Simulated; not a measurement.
Run report: Si₁₆C₁₆O, single-point calculation (part 2 of 3)

The same run, continued: Si₁₆C₁₆O (slab, 33 atoms in the cell); DFT PBE+D3(BJ), scalar-relativistic, plane waves, PAW, PAW set soft_1, spin-polarised; cutoff 420 eV, 6×6×1 k-mesh, Gaussian smearing of 0.05 eV, collinear spins. The structure derives from an entry of the Crystallography Open Database.

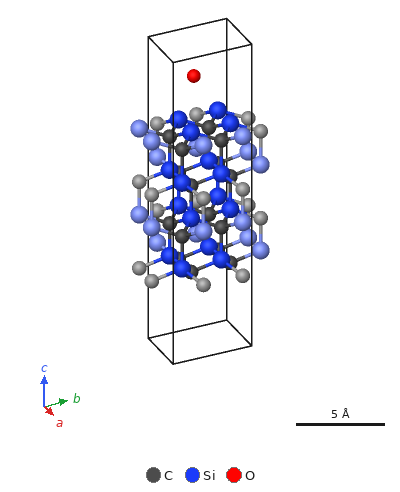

**Figure 1.** The input geometry (ball-and-stick view of the cell of the calculation, with the vacuum cut short, seen slightly off an axis; neighbours outside the cell are drawn fainter). An atom can appear more than once, as a periodic image.

**Output, continued**
```
SCF iter   1: F=—  HF=-14785.768091 eV  |F-HF|=—  |Δ(HF+E_count)|=         —  Δρ=5.20e-2 (↑5.03e-2 ↓5.20e-2)  dr2=2.88e2  dr2_m=3.69e-1  M=2.000 μB ∫|m|=2.303 μB  β_m=1.00  ethr=3.10e-3  p=-0.000 e·Å  D=-1.54e-7 V/Å  ΔV_dip=0.00 eV  dr2_dipole=1.22e2  V_vac-E_F(+/−)=8.09/8.09 eV  ⟨swp⟩=8.6  Hψ=15963  notcnv=0  defer=337
efield: sawtooth ramp at fractional position 0.8495 (placed from the atoms, in the widest stretch of the axis that holds none; the zero of the levels goes with the place), width 0.0400; the density the first Hamiltonian is built on has a dipole p = -0.000 e·Å; the dipole correction subtracts the counter field D = -1.54e-7 V/Å, which shifts the + side's vacuum level by +0.00 eV against the − side's; the planar-averaged density in the ramp window peaks in size at 1.9e-7 e/Å³
preconditioner: auto → Resta (q_TF=auto, 2.015 Å⁻¹)  ε∞=2.5  [insulator: Δε(μ)=0.570 eV  Ē_g=12.167 eV  σ=0.050 eV  W_gap=1.00  n_scr=94 (ndim 8)  ℏωp=15.0 eV  f_vac=0.499  D(μ)=0.00/eV (n_scr^D=0)  ε∞_Penn≈2.5  vacuum switching on, ρ_ref=1.1e-2 e/Å³]
spin=Collinear: Resta preconditioning applied to the charge; magnetization (m = ρ↑ − ρ↓) channel mixes plain (no charge-response kernel on spin).
SCF iter   2: F=—  HF=-15034.865087 eV  |F-HF|=—  |Δ(HF+E_count)|=    2.49e2  Δρ=9.76e-2 (↑8.35e-2 ↓9.76e-2)  dr2=1.35e4  dr2_m=4.04e0  M=0.354 μB ∫|m|=0.629 μB  β_m=0.30  ethr=3.10e-3  p=4.138 e·Å  D=9.07e-1 V/Å  ΔV_dip=-22.94 eV  dr2_dipole=1.17e4  V_vac-E_F(+/−)=-4.07/18.87 eV  ⟨swp⟩=26.0  Hψ=32913  notcnv=0  defer=794  κ⁻¹=1.0e0(r=1)
preconditioner: auto → LDOS  [metal: Δε(μ)=0.007 eV  Ē_g=12.764 eV  σ=0.050 eV  W_gap=0.08  n_scr=94 (ndim 8)  ℏωp=14.7 eV  f_vac=0.504  D(μ)=18.44/eV (n_scr^D=94)]
spin=Collinear: LDOS preconditioning applied to the charge; magnetization (m = ρ↑ − ρ↓) channel mixes plain (no charge-response kernel on spin).
SCF iter   3: F=—  HF=-14763.637877 eV  |F-HF|=—  |Δ(HF+E_count)|=    2.71e2  Δρ=4.38e-2 (↑3.06e-2 ↓4.38e-2)  dr2=8.82e1  dr2_m=1.38e0  M=0.005 μB ∫|m|=0.433 μB  β_m=0.30  ethr=3.10e-3  p=0.330 e·Å  D=7.23e-2 V/Å  ΔV_dip=-1.83 eV  dr2_dipole=8.68e0  V_vac-E_F(+/−)=6.81/8.63 eV  ⟨swp⟩=9.1  Hψ=14985  notcnv=0  defer=705  κ⁻¹=4.4e-4(r=2)
SCF iter   4: F=—  HF=-14765.065730 eV  |F-HF|=—  |Δ(HF+E_count)|=    1.43e0  Δρ=6.37e-2 (↑6.37e-2 ↓4.16e-2)  dr2=2.72e2  dr2_m=1.15e0  M=0.091 μB ∫|m|=0.162 μB  β_m=0.30  ethr=3.10e-3  p=-0.568 e·Å  D=-1.25e-1 V/Å  ΔV_dip=3.15 eV  dr2_dipole=9.81e1  V_vac-E_F(+/−)=11.44/8.30 eV  ⟨swp⟩=9.8  Hψ=8491  notcnv=0  defer=710  κ⁻¹=2.6e-4(r=3)
SCF iter   5: F=—  HF=-14754.983679 eV  |F-HF|=—  |Δ(HF+E_count)|=    1.01e1  Δρ=2.76e-2 (↑2.25e-2 ↓2.76e-2)  dr2=2.52e2  dr2_m=3.20e-1  M=0.083 μB ∫|m|=0.419 μB  β_m=0.30  ethr=3.10e-3  p=0.075 e·Å  D=1.65e-2 V/Å  ΔV_dip=-0.42 eV  dr2_dipole=1.61e2  V_vac-E_F(+/−)=7.93/8.35 eV  ⟨swp⟩=5.9  Hψ=6140  notcnv=0  defer=688  κ⁻¹=7.2e-5(r=4)
SCF iter   6: F=—  HF=-14755.740380 eV  |F-HF|=—  |Δ(HF+E_count)|=   7.57e-1  Δρ=2.66e-2 (↑2.30e-2 ↓2.66e-2)  dr2=2.63e2  dr2_m=1.64e-1  M=0.121 μB ∫|m|=0.370 μB  β_m=0.30  ethr=3.10e-3  p=-0.008 e·Å  D=-1.81e-3 V/Å  ΔV_dip=0.05 eV  dr2_dipole=1.67e2  V_vac-E_F(+/−)=8.50/8.47 eV  ⟨swp⟩=2.6  Hψ=3191  notcnv=0  defer=683  κ⁻¹=9.5e-6(r=5)
SCF iter   7: F=—  HF=-14757.764706 eV  |F-HF|=—  |Δ(HF+E_count)|=    2.02e0  Δρ=2.76e-2 (↑2.51e-2 ↓2.76e-2)  dr2=2.92e2  dr2_m=8.20e-2  M=0.142 μB ∫|m|=0.268 μB  β_m=0.51  ethr=3.10e-3  p=-0.180 e·Å  D=-3.94e-2 V/Å  ΔV_dip=1.00 eV  dr2_dipole=1.84e2  V_vac-E_F(+/−)=9.86/8.90 eV  ⟨swp⟩=2.2  Hψ=2232  notcnv=0  defer=679
Mixer restart at iter 7: flushing history
spin-set hold released at iteration 7 (site moments contracting): the magnetisation degrees of freedom join the quasi-Newton model from the next iteration; the mixer history was flushed
SCF iter   8: F=—  HF=-14752.114131 eV  |F-HF|=—  |Δ(HF+E_count)|=    5.65e0  Δρ=1.28e-2 (↑1.18e-2 ↓1.28e-2)  dr2=3.28e1  dr2_m=1.36e-2  M=0.052 μB ∫|m|=0.407 μB  β_m=0.27  ethr=3.10e-3  p=-0.411 e·Å  D=-9.02e-2 V/Å  ΔV_dip=2.28 eV  dr2_dipole=1.05e1  V_vac-E_F(+/−)=9.97/7.71 eV  ⟨swp⟩=6.9  Hψ=5928  notcnv=0  defer=688
density mixer auto → msr1: a metal under ldos (density of states about μ 0.85 of a free-electron gas's, 94 screened modes)
SCF iter   9: F=—  HF=-14751.124556 eV  |F-HF|=—  |Δ(HF+E_count)|=   9.90e-1  Δρ=2.44e-2 (↑1.72e-2 ↓2.44e-2)  dr2=3.62e1  dr2_m=1.31e-1  M=0.420 μB ∫|m|=1.204 μB  β_m=0.21  ethr=3.10e-3  p=-0.243 e·Å  D=-5.33e-2 V/Å  ΔV_dip=1.35 eV  dr2_dipole=7.73e-1  V_vac-E_F(+/−)=9.15/7.82 eV  ⟨swp⟩=5.0  Hψ=4168  notcnv=0  defer=687
SCF iter  10: F=—  HF=-14750.414073 eV  |F-HF|=—  |Δ(HF+E_count)|=   7.10e-1  Δρ=9.36e-3 (↑7.18e-3 ↓9.36e-3)  dr2=4.97e0  dr2_m=3.69e-2  M=0.254 μB ∫|m|=0.971 μB  β_m=0.36  ethr=3.10e-3  p=-0.219 e·Å  D=-4.81e-2 V/Å  ΔV_dip=1.22 eV  dr2_dipole=9.60e-2  V_vac-E_F(+/−)=8.91/7.71 eV  ⟨swp⟩=2.2  Hψ=2475  notcnv=0  defer=687
SCF iter  11: F=—  HF=-14750.371624 eV  |F-HF|=—  |Δ(HF+E_count)|=   4.24e-2  Δρ=1.81e-2 (↑5.92e-3 ↓1.81e-2)  dr2=1.46e1  dr2_m=3.65e-1  M=0.705 μB ∫|m|=2.247 μB  β_m=0.18  ethr=3.10e-3  p=-0.070 e·Å  D=-1.54e-2 V/Å  ΔV_dip=0.39 eV  dr2_dipole=1.09e0  V_vac-E_F(+/−)=7.84/7.46 eV  ⟨swp⟩=2.8  Hψ=2988  notcnv=0  defer=671  recentre
SCF iter  12: F=—  HF=-14750.425500 eV  |F-HF|=—  |Δ(HF+E_count)|=   5.39e-2  Δρ=6.38e-3 (↑6.09e-3 ↓6.38e-3)  dr2=7.42e0  dr2_m=2.30e-2  M=0.471 μB ∫|m|=1.866 μB  β_m=0.16  ethr=3.10e-3  p=-0.191 e·Å  D=-4.19e-2 V/Å  ΔV_dip=1.06 eV  dr2_dipole=2.51e0  V_vac-E_F(+/−)=8.56/7.51 eV  ⟨swp⟩=3.0  Hψ=2507  notcnv=0  defer=664
SCF iter  13: F=—  HF=-14750.295031 eV  |F-HF|=—  |Δ(HF+E_count)|=   1.30e-1  Δρ=9.54e-3 (↑3.12e-3 ↓9.54e-3)  dr2=3.63e0  dr2_m=1.62e-1  M=1.257 μB ∫|m|=4.135 μB  β_m=0.23  ethr=3.10e-3  p=-0.030 e·Å  D=-6.58e-3 V/Å  ΔV_dip=0.17 eV  dr2_dipole=3.18e-1  V_vac-E_F(+/−)=7.42/7.26 eV  ⟨swp⟩=2.6  Hψ=2972  notcnv=0  defer=663
SCF iter  14: F=—  HF=-14750.709681 eV  |F-HF|=—  |Δ(HF+E_count)|=   4.15e-1  Δρ=7.46e-3 (↑5.59e-3 ↓7.46e-3)  dr2=2.44e0  dr2_m=1.79e-1  M=1.826 μB ∫|m|=5.826 μB  β_m=0.50  ethr=2.71e-3  p=0.014 e·Å  D=2.98e-3 V/Å  ΔV_dip=-0.08 eV  dr2_dipole=2.43e-1  V_vac-E_F(+/−)=6.89/6.97 eV  ⟨swp⟩=2.5  Hψ=2652  notcnv=0  defer=663
SCF iter  15: F=—  HF=-14750.787581 eV  |F-HF|=—  |Δ(HF+E_count)|=   7.79e-2  Δρ=6.73e-3 (↑4.03e-3 ↓6.73e-3)  dr2=7.96e-1  dr2_m=1.53e-1  M=1.935 μB ∫|m|=6.301 μB  β_m=0.69  ethr=1.82e-3  p=-0.010 e·Å  D=-2.28e-3 V/Å  ΔV_dip=0.06 eV  dr2_dipole=7.19e-2  V_vac-E_F(+/−)=6.71/6.65 eV  ⟨swp⟩=2.7  Hψ=3104  notcnv=0  defer=678
SCF iter  16: F=—  HF=-14750.861352 eV  |F-HF|=—  |Δ(HF+E_count)|=   7.38e-2  Δρ=7.10e-3 (↑3.37e-3 ↓7.10e-3)  dr2=1.73e0  dr2_m=1.77e-1  M=2.068 μB ∫|m|=6.840 μB  β_m=0.40  ethr=5.94e-4  p=-0.053 e·Å  D=-1.15e-2 V/Å  ΔV_dip=0.29 eV  dr2_dipole=1.12e0  V_vac-E_F(+/−)=6.72/6.43 eV  ⟨swp⟩=4.2  Hψ=3173  notcnv=0  defer=693  recentre
SCF iter  17: F=—  HF=-14751.003847 eV  |F-HF|=—  |Δ(HF+E_count)|=   1.42e-1  Δρ=3.78e-3 (↑2.16e-3 ↓3.78e-3)  dr2=5.53e-1  dr2_m=5.11e-2  M=2.017 μB ∫|m|=6.956 μB  β_m=0.66  ethr=5.94e-4  p=-0.072 e·Å  D=-1.58e-2 V/Å  ΔV_dip=0.40 eV  dr2_dipole=3.13e-1  V_vac-E_F(+/−)=6.64/6.24 eV  ⟨swp⟩=3.2  Hψ=3249  notcnv=0  defer=679
SCF iter  18: F=—  HF=-14751.014330 eV  |F-HF|=—  |Δ(HF+E_count)|=   1.05e-2  Δρ=3.63e-3 (↑3.63e-3 ↓2.81e-3)  dr2=1.35e0  dr2_m=4.82e-2  M=2.000 μB ∫|m|=7.237 μB  β_m=0.60  ethr=4.12e-4  p=-0.154 e·Å  D=-3.37e-2 V/Å  ΔV_dip=0.85 eV  dr2_dipole=9.08e-1  V_vac-E_F(+/−)=6.74/5.89 eV  ⟨swp⟩=5.3  Hψ=4704  notcnv=0  defer=673  recentre
SCF iter  19: F=—  HF=-14751.071061 eV  |F-HF|=—  |Δ(HF+E_count)|=   5.67e-2  Δρ=2.53e-3 (↑2.25e-3 ↓2.53e-3)  dr2=1.17e0  dr2_m=1.29e-2  M=2.000 μB ∫|m|=7.191 μB  β_m=0.80  ethr=4.12e-4  p=-0.142 e·Å  D=-3.12e-2 V/Å  ΔV_dip=0.79 eV  dr2_dipole=7.97e-1  V_vac-E_F(+/−)=6.71/5.92 eV  ⟨swp⟩=2.8  Hψ=2987  notcnv=0  defer=673
SCF iter  20: F=—  HF=-14751.075885 eV  |F-HF|=—  |Δ(HF+E_count)|=   4.82e-3  Δρ=2.98e-3 (↑1.72e-3 ↓2.98e-3)  dr2=9.42e-1  dr2_m=1.33e-2  M=2.000 μB ∫|m|=7.243 μB  β_m=0.90  ethr=4.12e-4  p=-0.151 e·Å  D=-3.31e-2 V/Å  ΔV_dip=0.84 eV  dr2_dipole=6.23e-1  V_vac-E_F(+/−)=6.69/5.85 eV  ⟨swp⟩=1.4  Hψ=2080  notcnv=0  defer=673
SCF iter  21: F=—  HF=-14751.080023 eV  |F-HF|=—  |Δ(HF+E_count)|=   4.14e-3  Δρ=2.47e-3 (↑1.05e-3 ↓2.47e-3)  dr2=2.38e-1  dr2_m=1.57e-2  M=2.000 μB ∫|m|=7.364 μB  β_m=0.84  ethr=4.12e-4  p=-0.162 e·Å  D=-3.55e-2 V/Å  ΔV_dip=0.90 eV  dr2_dipole=1.39e-1  V_vac-E_F(+/−)=6.65/5.76 eV  ⟨swp⟩=2.6  Hψ=3408  notcnv=0  defer=679
SCF iter  22: F=—  HF=-14751.099495 eV  |F-HF|=—  |Δ(HF+E_count)|=   1.95e-2  Δρ=2.00e-3 (↑9.83e-4 ↓2.00e-3)  dr2=1.44e-1  dr2_m=9.69e-3  M=2.000 μB ∫|m|=7.407 μB  β_m=0.79  ethr=1.78e-4  p=-0.152 e·Å  D=-3.34e-2 V/Å  ΔV_dip=0.84 eV  dr2_dipole=5.88e-2  V_vac-E_F(+/−)=6.61/5.77 eV  ⟨swp⟩=3.8  Hψ=4669  notcnv=0  defer=686
SCF iter  23: F=—  HF=-14751.095507 eV  |F-HF|=—  |Δ(HF+E_count)|=   3.99e-3  Δρ=2.18e-3 (↑2.97e-4 ↓2.18e-3)  dr2=1.64e-1  dr2_m=9.26e-3  M=2.000 μB ∫|m|=7.282 μB  β_m=0.87  ethr=1.07e-4  p=-0.143 e·Å  D=-3.14e-2 V/Å  ΔV_dip=0.79 eV  dr2_dipole=9.34e-2  V_vac-E_F(+/−)=6.62/5.83 eV  ⟨swp⟩=2.3  Hψ=4683  notcnv=0  defer=702
SCF iter  24: F=—  HF=-14751.091916 eV  |F-HF|=—  |Δ(HF+E_count)|=   3.59e-3  Δρ=1.41e-3 (↑4.00e-4 ↓1.41e-3)  dr2=8.81e-2  dr2_m=4.96e-3  M=2.000 μB ∫|m|=7.336 μB  β_m=0.93  ethr=1.07e-4  p=-0.143 e·Å  D=-3.13e-2 V/Å  ΔV_dip=0.79 eV  dr2_dipole=5.61e-2  V_vac-E_F(+/−)=6.61/5.82 eV  ⟨swp⟩=2.1  Hψ=3874  notcnv=0  defer=702
SCF iter  25: F=—  HF=-14751.089804 eV  |F-HF|=—  |Δ(HF+E_count)|=   2.11e-3  Δρ=1.53e-3 (↑2.38e-4 ↓1.53e-3)  dr2=6.91e-2  dr2_m=4.73e-3  M=2.000 μB ∫|m|=7.312 μB  β_m=0.97  ethr=6.57e-5  p=-0.144 e·Å  D=-3.16e-2 V/Å  ΔV_dip=0.80 eV  dr2_dipole=3.91e-2  V_vac-E_F(+/−)=6.61/5.81 eV  ⟨swp⟩=1.5  Hψ=2108  notcnv=0  defer=702
SCF iter  26: F=—  HF=-14751.092266 eV  |F-HF|=—  |Δ(HF+E_count)|=   2.46e-3  Δρ=9.14e-4 (↑3.57e-4 ↓9.14e-4)  dr2=2.83e-2  dr2_m=2.35e-3  M=2.000 μB ∫|m|=7.291 μB  β_m=0.93  ethr=5.15e-5  p=-0.148 e·Å  D=-3.24e-2 V/Å  ΔV_dip=0.82 eV  dr2_dipole=1.57e-2  V_vac-E_F(+/−)=6.62/5.81 eV  ⟨swp⟩=2.0  Hψ=3023  notcnv=0  defer=702
SCF iter  27: F=—  HF=-14751.093010 eV  |F-HF|=—  |Δ(HF+E_count)|=   7.45e-4  Δρ=4.03e-4 (↑2.68e-4 ↓4.03e-4)  dr2=7.63e-3  dr2_m=1.35e-4  M=2.000 μB ∫|m|=7.202 μB  β_m=0.83  ethr=2.11e-5  p=-0.155 e·Å  D=-3.41e-2 V/Å  ΔV_dip=0.86 eV  dr2_dipole=1.17e-3  V_vac-E_F(+/−)=6.66/5.80 eV  ⟨swp⟩=2.4  Hψ=3837  notcnv=0  defer=702
SCF iter  28: F=—  HF=-14751.092409 eV  |F-HF|=—  |Δ(HF+E_count)|=   6.02e-4  Δρ=2.72e-4 (↑1.72e-4 ↓2.72e-4)  dr2=3.95e-3  dr2_m=5.98e-5  M=2.000 μB ∫|m|=7.214 μB  β_m=0.72  ethr=5.69e-6  p=-0.156 e·Å  D=-3.42e-2 V/Å  ΔV_dip=0.87 eV  dr2_dipole=7.92e-4  V_vac-E_F(+/−)=6.66/5.80 eV  ⟨swp⟩=2.2  Hψ=4148  notcnv=0  defer=702
SCF iter  29: F=—  HF=-14751.091924 eV  |F-HF|=—  |Δ(HF+E_count)|=   4.85e-4  Δρ=1.46e-4 (↑1.46e-4 ↓9.29e-5)  dr2=4.67e-4  dr2_m=6.83e-5  M=2.000 μB ∫|m|=7.210 μB  β_m=0.67  ethr=2.95e-6  p=-0.159 e·Å  D=-3.49e-2 V/Å  ΔV_dip=0.88 eV  dr2_dipole=2.60e-5  V_vac-E_F(+/−)=6.67/5.79 eV  ⟨swp⟩=2.2  Hψ=3869  notcnv=0  defer=702
SCF iter  30: F=—  HF=-14751.092013 eV  |F-HF|=—  |Δ(HF+E_count)|=   8.93e-5  Δρ=8.13e-5 (↑6.12e-5 ↓8.13e-5)  dr2=1.36e-4  dr2_m=3.31e-5  M=2.000 μB ∫|m|=7.222 μB  β_m=0.68  ethr=3.49e-7  p=-0.159 e·Å  D=-3.49e-2 V/Å  ΔV_dip=0.88 eV  dr2_dipole=6.00e-5  V_vac-E_F(+/−)=6.67/5.79 eV  ⟨swp⟩=3.2  Hψ=4685  notcnv=0  defer=702
SCF iter  31: F=—  HF=-14751.092066 eV  |F-HF|=—  |Δ(HF+E_count)|=   5.30e-5  Δρ=4.26e-5 (↑2.12e-5 ↓4.26e-5)  dr2=3.91e-5  dr2_m=6.27e-6  M=2.000 μB ∫|m|=7.229 μB  β_m=0.79  ethr=1.02e-7  p=-0.158 e·Å  D=-3.47e-2 V/Å  ΔV_dip=0.88 eV  dr2_dipole=1.56e-5  V_vac-E_F(+/−)=6.66/5.79 eV  ⟨swp⟩=2.2  Hψ=3500  notcnv=0  defer=702
SCF iter  32: F=—  HF=-14751.092168 eV  |F-HF|=—  |Δ(HF+E_count)|=   1.02e-4  Δρ=1.81e-5 (↑9.89e-6 ↓1.81e-5)  dr2=1.16e-5  dr2_m=6.96e-7  M=2.000 μB ∫|m|=7.231 μB  β_m=0.75  ethr=2.91e-8  p=-0.158 e·Å  D=-3.46e-2 V/Å  ΔV_dip=0.88 eV  dr2_dipole=2.63e-6  V_vac-E_F(+/−)=6.66/5.79 eV  ⟨swp⟩=2.2  Hψ=3873  notcnv=0  defer=695
SCF iter  33: F=—  HF=-14751.092168 eV  |F-HF|=—  |Δ(HF+E_count)|=   2.14e-7  Δρ=9.12e-6 (↑6.19e-6 ↓9.12e-6)  dr2=3.29e-6  dr2_m=9.40e-8  M=2.000 μB ∫|m|=7.232 μB  β_m=0.65  ethr=8.62e-9  p=-0.158 e·Å  D=-3.46e-2 V/Å  ΔV_dip=0.88 eV  dr2_dipole=1.04e-9  V_vac-E_F(+/−)=6.66/5.79 eV  ⟨swp⟩=2.2  Hψ=3651  notcnv=0  defer=695
SCF iter  34: F=—  HF=-14751.092168 eV  |F-HF|=—  |Δ(HF+E_count)|=   5.21e-8  Δρ=4.74e-6 (↑4.09e-6 ↓4.74e-6)  dr2=1.10e-6  dr2_m=5.85e-8  M=2.000 μB ∫|m|=7.232 μB  β_m=0.66  ethr=2.46e-9  p=-0.158 e·Å  D=-3.46e-2 V/Å  ΔV_dip=0.87 eV  dr2_dipole=4.85e-7  V_vac-E_F(+/−)=6.66/5.79 eV  ⟨swp⟩=2.7  Hψ=4321  notcnv=0  defer=695
SCF iter  35: F=—  HF=-14751.092169 eV  |F-HF|=—  |Δ(HF+E_count)|=   2.09e-7  Δρ=2.70e-6 (↑2.09e-6 ↓2.70e-6)  dr2=2.66e-7  dr2_m=2.74e-8  M=2.000 μB ∫|m|=7.232 μB  β_m=0.83  ethr=8.23e-10  p=-0.158 e·Å  D=-3.46e-2 V/Å  ΔV_dip=0.88 eV  dr2_dipole=9.60e-8  V_vac-E_F(+/−)=6.66/5.79 eV  ⟨swp⟩=1.8  Hψ=2516  notcnv=0  defer=695
```

Run time: the PBE+D3(BJ) single point behind this (33 atoms in its input) took 1.9 min of wall time on 4 threads of Intel Xeon 6975P-C (Granite Rapids), with a peak memory of 2.9 GiB. The command was `dft run input.yaml --threads 4 --pin off --max-ram 12288MiB --backend cpu --events-out ev --progress --plain --runs-dir out`. The host was shared with other jobs. The program was a development build.
